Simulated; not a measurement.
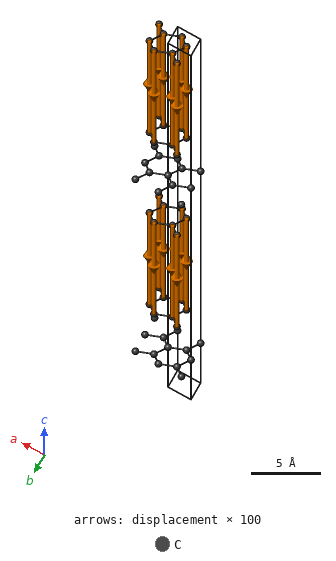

This is a relaxation of crystalline C (set up in P6_3mc). The starting structure is drawn; orange arrows show the displacements (the part carried along by the change of the cell is left out), 100 times their true length.

A ball-and-stick model of the cell of the calculation, repeated 2 × 2 × 1 with one cell outlined, seen from a free direction.

These are results of DFT r2SCAN, scalar-relativistic, plane waves, PAW, not measurements. Settings: plane-wave cutoff 500 eV; k-point mesh 18 × 18 × 2; occupations gaussian; smearing width 0.1 eV; no spin polarisation; cell and atoms relaxed; force threshold 0.005 eV/Å; at most 80 steps.

**What did the optimiser do to the structure, and how much energy did it gain?**

After 4 accepted moves (5 points after the start) the energy has fallen by 2.0 meV per cell of the calculation. Largest force component: 0.01 eV/Å at the start, 0.00026 eV/Å at the end. Pressure: −0.03 GPa at the start and 0.00 GPa at the end. At 1 point the geometry stayed and the basis and grid were re-selected for the new cell (energy shift of 0.1 meV per cell of the calculation at most each time). The largest moves relative to the cell, 0.049 Å, are those of C atoms. The drawn cell changes as follows: a = b unchanged at 2.456 Å, c 29.492 → 29.670 Å (+0.6 %); the volume changes by +0.6 %. Within 0.06 Å the space group is P6_3/mmc at the start and P6_3/mmc at the end; at a tighter tolerance small leftover displacements or strains of the cell lower it. Cost: 4.5 min on 2 threads of Arm Neoverse V1, on a shared host, peak memory 0.91 GiB.

Limits of the set-up: layers or molecules are held without a dispersion correction, so any spacing between them is unreliable.
